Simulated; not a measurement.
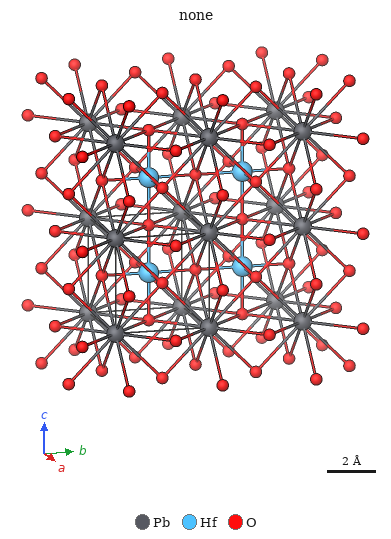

Crystalline HfPbO3 (set up in Pm-3m), relaxed (cell and atoms) with several dispersion corrections. The picture shows the result with none. Style: ball-and-stick. Shown: the cell of the calculation, repeated 1 × 2 × 2 with one cell outlined, slightly off an axis.

Computed with an electronic-structure code: PBEsol, built-in PAW. (plane-wave cutoff 420 eV; k-point mesh 7 × 7 × 7; occupations fermi-dirac; smearing width 0.05 eV; no spin polarisation; cell and atoms relaxed; force threshold 0.01 eV/Å)

```csv
dispersion correction,volume (Å³/atom),a (Å)
none,13.975,4.119
D3(BJ)-ATM,?,?
D3(BJ),13.757,4.097
D4,13.856,4.107
```

Q: One row is withheld. What does the calculation give there?

A: With D3(BJ)-ATM the volume falls between D3(BJ) (13.757) and D4 (13.856). The calculation gives 13.786 Å³/atom (a = 4.100 Å). In order of volume: D3(BJ) < D3(BJ)-ATM < D4 < none; the spread is 1.6 %.

Timing: 4 timed runs behind this (inputs of 5 atoms) took 13 to 16 s of wall time each, on 2 threads of Arm Neoverse V2. Of these: PBEsol cell relaxation, 13 s; PBEsol+D4 cell relaxation, 16 s. This isn't a like-for-like benchmark. The hosts were shared, and the program was a development build.
